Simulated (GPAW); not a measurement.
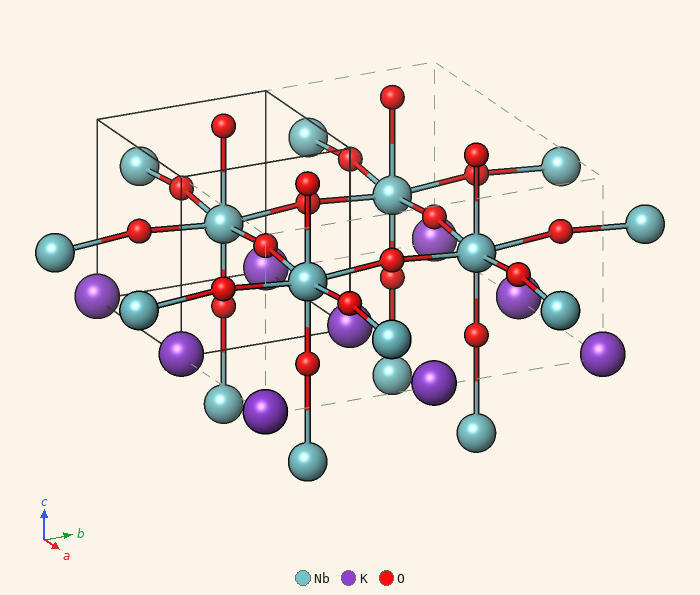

The compound is KNbO₃ (space group P4mm, No. 99), taken as an entry of the Crystallography Open Database, as set up for an electronic-structure calculation.

Bonds are taken as Nb–O below 2.5 Å; K is left out of the net, as the electropositive filling of the structure; no other contact counts. The graph is simplified in the usual way: terminal and isolated atoms are pruned, two-connected atoms become edges.

Q: What kind of net remains, and which atoms are its nodes?

A: A uninodal 6-connected, three-periodic net: Nb is a 6-connected node. O becomes part of the edges.

Q: Name the underlying net.

A: It is the pcu net, known from NaCl, ReO3 and the B-X framework of perovskite.

Q: Is the net interpenetrated?

A: It is a single net, without interpenetration.

Q: Give the point symbol of each node (shortest cycle at each angle).

A: Nb: 4¹²·6³.

The simplified net, drawn on the atoms' positions. Nodes are coloured by element. Edges to nodes outside the piece are drawn as stubs.

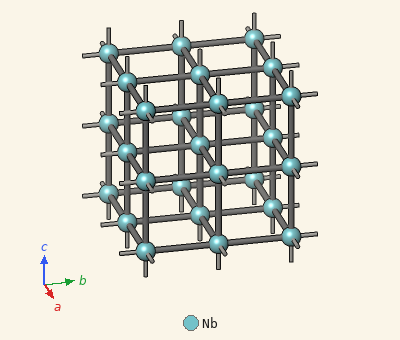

Run time: the PBE single point behind this (5 atoms in its input) took 1.8 min of wall time on one thread of Arm Neoverse V1. The host was shared, so the time is rough.
